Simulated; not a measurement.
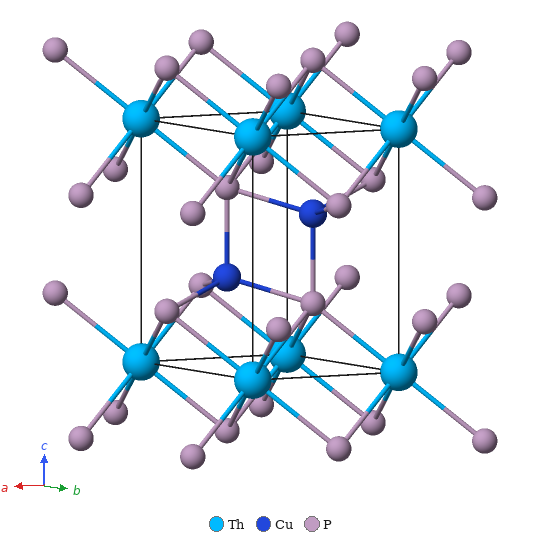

ThCu2P2, space group P-3m1 (No. 164), a = 3.992 Å, b = 3.992 Å, c = 6.458 Å, α = 90.00°, β = 90.00°, γ = 120.00°

| site | Wyckoff | x | y | z |
| --- | --- | --- | --- | --- |
| Th | 1a | 0.0000 | 0.0000 | 0.0000 |
| Cu | 2d | 0.3333 | 0.6667 | 0.6383 |
| P | 2d | 0.3333 | 0.6667 | 0.2685 |

Source: coordinates from a relaxation at fixed volume with DFT PBE, scalar-relativistic, plane waves, PAW.

Q: How is the cell volume shared among the sites in a plain Voronoi partition?

A:
```json
{"site": "Th", "faces above 1 % of the sphere": "12", "volume (Å³)": "21.39", "solid angle by neighbour (%)": "P 70 Cu 28 Th 2"}
{"site": "Cu", "faces above 1 % of the sphere": "10", "volume (Å³)": "17.70", "solid angle by neighbour (%)": "P 65 Cu 21 Th 14"}
{"site": "P", "faces above 1 % of the sphere": "7", "volume (Å³)": "16.18", "solid angle by neighbour (%)": "Cu 65 Th 35"}
```

Weighted by multiplicity the volumes add up to the cell volume, 89.1 Å³.

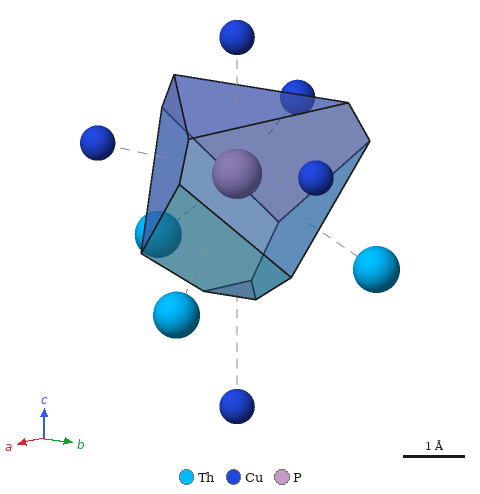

The computed Voronoi cell of P, with the neighbours that bound it.

Cost: a run of the PBE fixed-volume relaxation behind this (5 atoms in its input) took 7.6 s on 4 threads of Arm Neoverse V2. Launch command: `dft run input.yaml --threads 4 --pin off --max-ram 6144MiB --backend cpu --events-out ev --progress --plain --runs-dir out`. The host was shared, so the time is rough. The program was a development build.
